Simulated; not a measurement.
# HfS₂ (slab): what the fields show

The calculation's input:

```
crystal:
  lattice:
    - [3.6183309559, 0.0, 0.0]
    - [-1.809165478, 3.1335665271, 0.0]
    - [0.0, 0.0, 23.3211616389]
  atoms:
    - { symbol: S, position: [0.6666666667, 0.3333333333, 0.1929577981] }
    - { symbol: Hf, position: [0.0, 0.0, 0.2553599388] }
    - { symbol: S, position: [0.3333333333, 0.6666666667, 0.3177620795] }
    - { symbol: S, position: [0.3333333333, 0.8333333333, 0.4588356697] }
    - { symbol: Hf, position: [-0.3333333333, 0.5, 0.5212378104] }
    - { symbol: S, position: [0.0, 1.1666666667, 0.5836399511] }
basis:
  ecutwfc: 420
kpoints:
  mp_grid: { grid: [9, 9, 1] }
hamiltonian:
  xc: pbe
  dispersion: d3bj
scf:
  occupations: { method: gaussian, width: 0.05 }
output:
  forces: true
  eigenvalues: true
  write_density: true
  write_potential: true
  elf: true
  volumetric_format: npy
efield:
  axis: 3
  dipole_correction: true
  ramp_width: 0.04
```

Run with:

```sh
dft run input.yaml --threads 1 --pin off --max-ram 3072MiB --backend cpu --events-out ev --progress --plain --runs-dir out
```

Method: DFT PBE+D3(BJ), scalar-relativistic, plane waves, PAW.

Core electrons are frozen (PAW), and the valence fields are smoothed inside the atomic spheres.

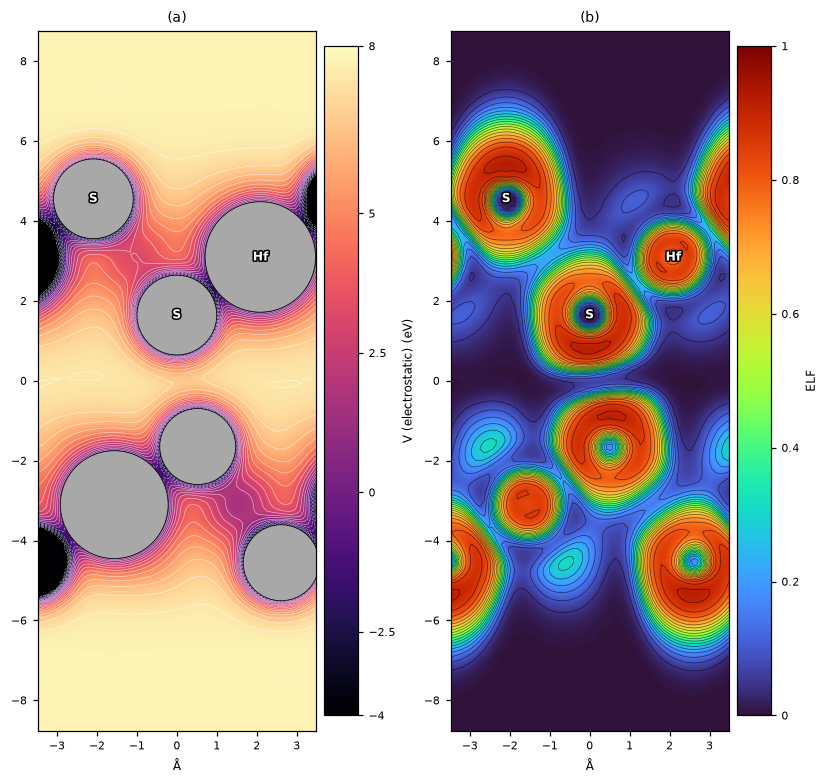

Figure 1. (a) electrostatic potential (local pseudopotential plus Hartree) felt by an electron; (b) ELF on the (110) plane of the calculation cell, a cut from vacuum to vacuum. Grey discs cover the atomic cores in the potential map.

Interpret the plot.

Answer. The plane passes through S and Hf nuclei. Atoms just off the plane (S, 0.3 Å away and Hf, 0.3 Å away) can leave unmarked features too. Hf–S (2.55 Å): the ELF peaks at about 0.85 in the valence shell of S, 0.8 Å from its nucleus, and is about 0.40 at the midpoint. The features right at Hf lie inside the PAW spheres, where the map follows smoothed inner orbitals and isn't to be read closely. Outside the cores the potential energy rises away from the atoms and is highest in the vacuum; its zero is arbitrary.

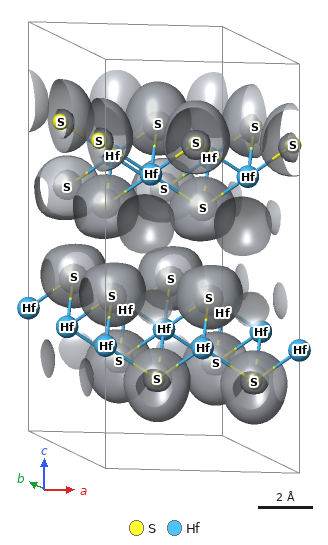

Figure 2. Isosurface of the ELF at 0.7 (grey), seen slightly off an axis. Core shells and regions of very low density are left out. Sticks mark near contacts.

Identify the bonds, lone pairs and shells in this picture.

Answer. The ELF exceeds this value in four regions wrapped around S (the valence shell of each), counted in one cell of 6 atoms. Counts are for one cell; the picture repeats the cell along the surface.

Does the calculation make it a metal, or give it a gap?

Answer. It is gapped, with a Kohn–Sham gap of 1.1 eV on the k-point mesh (the band edges may lie off the mesh, which would make the gap smaller).

Time and hardware: the PBE+D3(BJ) single point behind this (6 atoms in its input) needed 27 s of wall time on one thread of Intel Xeon 6975P-C (Granite Rapids), with a peak memory of 0.68 GiB. The host was shared with other jobs. The program was a development build.
